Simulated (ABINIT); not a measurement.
## Run report: TlCl, oneshot calculation (part 4 of 4)

Continued. System: TlCl (2 atoms in the cell). Method: Kohn-Sham DFT of a periodic cell, LDA, PseudoDojo NC SR LDA v0.4 stringent, no spin polarisation (ABINIT 10.8.3); cutoff 925.19 eV, 4×4×4 k-mesh, fixed occupations. The structure derives from an entry of the Crystallography Open Database.

Geometry of the input (Å; fractional positions):
```
3.8340  0.0000  0.0000
0.0000  3.8340  0.0000
0.0000  0.0000  3.8340
Tl 0.0000  0.0000  0.0000
Cl 0.5000  0.5000  0.5000
```

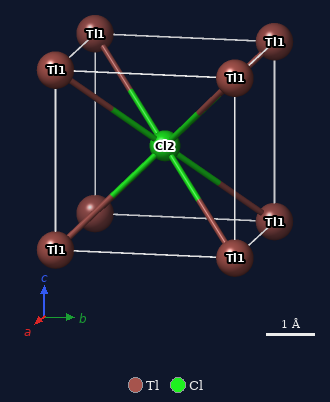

Fig. 1: The input geometry (ball-and-stick view of the cell of the calculation, seen slightly off an axis; atoms are numbered from 1 in the order of the input).

## The program's output, continued
```
--- !SelfEnergy_ee
iteration_state: {dtset: 3, }
kpoint     : [   0.500,    0.500,    0.500, ]
spin       : 1
KS_gap     :    4.328
QP_gap     :    6.562
Delta_QP_KS:    2.234
data: !SigmaeeData |
     Band     E_DFT   <VxcDFT>   E(N-1)  <Hhartree>   SigX  SigC[E(N-1)]    Z     dSigC/dE  Sig[E(N)]  DeltaE  E(N)_pert E(N)_diago
        1  -121.546   -32.255  -121.546  -115.637   -11.076     0.000     1.000     0.000   -11.076    -5.168  -126.714  -126.714
        2   -66.515   -30.390   -66.515   -61.011    -9.572     0.000     1.000     0.000    -9.572    -4.069   -70.583   -70.583
        3   -66.515   -30.390   -66.515   -61.011    -9.572     0.000     1.000     0.000    -9.572    -4.069   -70.583   -70.583
        4   -66.515   -30.390   -66.515   -61.011    -9.572     0.000     1.000     0.000    -9.572    -4.069   -70.583   -70.583
        5    -9.291   -15.441    -9.291    -6.642    -4.918     0.000     1.000     0.000    -4.918    -2.269   -11.560   -11.560
        6    -6.016   -23.736    -6.016    -1.600    -6.195     0.000     1.000     0.000    -6.195    -1.779    -7.795    -7.795
        7    -6.016   -23.736    -6.016    -1.600    -6.195     0.000     1.000     0.000    -6.195    -1.779    -7.795    -7.795
        8    -6.016   -23.736    -6.016    -1.600    -6.195     0.000     1.000     0.000    -6.195    -1.779    -7.795    -7.795
        9    -5.748   -24.488    -5.748    -1.214    -6.332     0.000     1.000     0.000    -6.332    -1.798    -7.546    -7.546
       10    -5.748   -24.488    -5.748    -1.214    -6.332     0.000     1.000     0.000    -6.332    -1.798    -7.546    -7.546
       11     1.511   -13.820     1.511     4.341    -3.088     0.000     1.000     0.000    -3.088    -0.258     1.253     0.682
       12     1.806   -13.731     1.806     4.334    -3.652     0.000     1.000     0.000    -3.652    -1.124     0.682     0.682
       13     1.806   -13.731     1.806     4.334    -3.652     0.000     1.000     0.000    -3.652    -1.124     0.682     0.682
       14     1.806   -13.731     1.806     4.334    -3.652     0.000     1.000     0.000    -3.652    -1.124     0.682     1.253
       15     6.134    -9.582     6.134     8.349    -1.105     0.000     1.000     0.000    -1.105     1.110     7.244     7.244
       16     6.134    -9.582     6.134     8.349    -1.105     0.000     1.000     0.000    -1.105     1.110     7.244     7.244
       17     6.134    -9.582     6.134     8.349    -1.105     0.000     1.000     0.000    -1.105     1.110     7.244     7.244
       18    16.406   -10.883    16.406    18.825    -0.990     0.000     1.000     0.000    -0.990     1.429    17.836    17.836
       19    16.406   -10.883    16.406    18.825    -0.990     0.000     1.000     0.000    -0.990     1.429    17.836    17.836
       20    16.406   -10.883    16.406    18.825    -0.990     0.000     1.000     0.000    -0.990     1.429    17.836    17.836
       21    20.258   -12.575    20.258    22.581    -1.082     0.000     1.000     0.000    -1.082     1.241    21.499    21.499
       22    20.258   -12.575    20.258    22.581    -1.082     0.000     1.000     0.000    -1.082     1.241    21.499    21.499
...

 New Fermi energy :        1.792871E-01 Ha ,    4.878651E+00 eV
 New Exchange energy :    -3.296814E+00 Ha ,   -8.971088E+01 eV

 === QP Band Gaps ===
  >>>> For spin  1
   Minimum direct gap =   3.7171 [eV], located at k-point      :   0.5000  0.0000  0.0000
   Fundamental gap    =   3.7171 [eV], Top of valence bands at :   0.5000  0.0000  0.0000
                                       Bottom of conduction at :   0.5000  0.0000  0.0000

 writing QP data on file : runo_DS3_QPS

 Convergence of QP corrections
 >>>>> For spin  1 <<<<<

== END DATASET(S) ==============================================================
================================================================================

 -outvars: echo values of variables after computation  --------
            acell      1.0000000000E+00  1.0000000000E+00  1.0000000000E+00 Bohr
           etotal1    -2.0804431463E+02
           etotal3     0.0000000000E+00
            fcart1    -0.0000000000E+00 -0.0000000000E+00 -0.0000000000E+00
                      -0.0000000000E+00 -0.0000000000E+00 -0.0000000000E+00
            fcart3     0.0000000000E+00  0.0000000000E+00  0.0000000000E+00
                       0.0000000000E+00  0.0000000000E+00  0.0000000000E+00
            rprim      7.2452099618E+00  0.0000000000E+00  0.0000000000E+00
                       0.0000000000E+00  7.2452099618E+00  0.0000000000E+00
                       0.0000000000E+00  0.0000000000E+00  7.2452099618E+00
           strten1     1.3202921365E-04  1.3202921365E-04  1.3202921365E-04
                       0.0000000000E+00  0.0000000000E+00  0.0000000000E+00
           strten3     0.0000000000E+00  0.0000000000E+00  0.0000000000E+00
                       0.0000000000E+00  0.0000000000E+00  0.0000000000E+00
           xangst      0.0000000000E+00  0.0000000000E+00  0.0000000000E+00
                       1.9169999987E+00  1.9169999987E+00  1.9169999987E+00
             xred      0.0000000000E+00  0.0000000000E+00  0.0000000000E+00
                       5.0000000000E-01  5.0000000000E-01  5.0000000000E-01
 Calculation completed.
```

The ABINIT run behind this (2 atoms in its input) took 1.8 min of wall time on one thread of Intel Xeon at 2.7 GHz. The command was `abinit run.abi > log 2>&1`. The host was shared with other jobs, which can slow a run.
